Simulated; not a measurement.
Input file:

```
crystal:
  lattice:
    - [-2.0446004822, 2.0446004822, 2.8914013846]
    - [2.0446004822, -2.0446004822, 2.8914013846]
    - [2.0446004822, 2.0446004822, -2.8914013846]
  atoms:
    - { symbol: Al, position: [0.75, 0.25, 0.5] }
    - { symbol: Al, position: [0.25, 0.75, 0.5] }
    - { symbol: Cu, position: [0.5, 0.5, 0.0] }
basis:
  ecutwfc: 520.0
kpoints:
  mp_grid: { grid: [14, 14, 14] }
hamiltonian:
  xc: pbe
  pseudopotentials: { kind: paw, paw: { folder: soft_1 } }
scf:
  occupations: { method: gaussian, width: 0.15 }
output:
  forces: true
  stress: true
  eigenvalues: true
  write_density: true
  write_potential: true
  elf: true
  volumetric_format: npy
```

Run with:

```sh
dft run input.yaml --threads 2 --pin off --max-ram 4096MiB --backend cpu --events-out ev --progress --plain --runs-dir out
```

Below, planes, directions and counts refer to the conventional cell (a = 5.78 Å, b = 5.78 Å, c = 5.78 Å, α = 90.00°, β = 90.00°, γ = 90.00°).

Space group Fm-3m (the run itself found I4/mmm); a cell that goes back to a database of computed crystals (as listed there, or changed since), not necessarily the ambient phase; computed without spin polarisation; PAW files of the earlier set (soft_1).

These are results of an electronic-structure code, DFT PBE, scalar-relativistic, plane waves, PAW, not measurements.

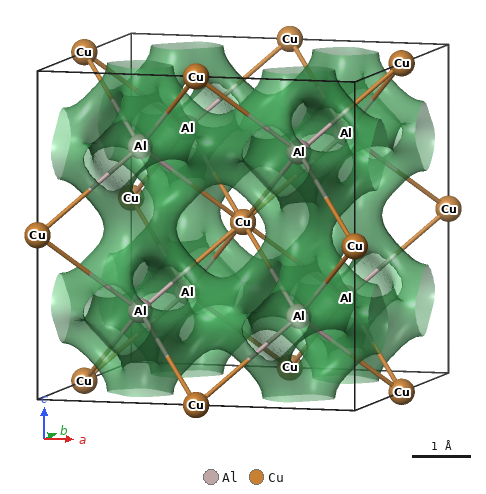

Al2Cu. Isosurface of the ELF at 0.55 (green), seen slightly off an axis. Core shells and regions of very low density are left out. Sticks mark near contacts.

### Identify the bonds, lone pairs and shells in this picture.

The ELF exceeds this value in one network that runs through the whole crystal, counted in one cell of 12 atoms. Any copies at cell faces, edges or corners count once. Along the contacts the grid gives the following. Al–Cu (2.50 Å): the ELF peaks at about 0.70 between the atoms.

Timing: a run of the PBE single point behind this (3 atoms in its input) took 21 s of wall time on 2 threads of Arm Neoverse N1, with a peak memory of 0.5 GiB. The host was shared, and the program was a development build.
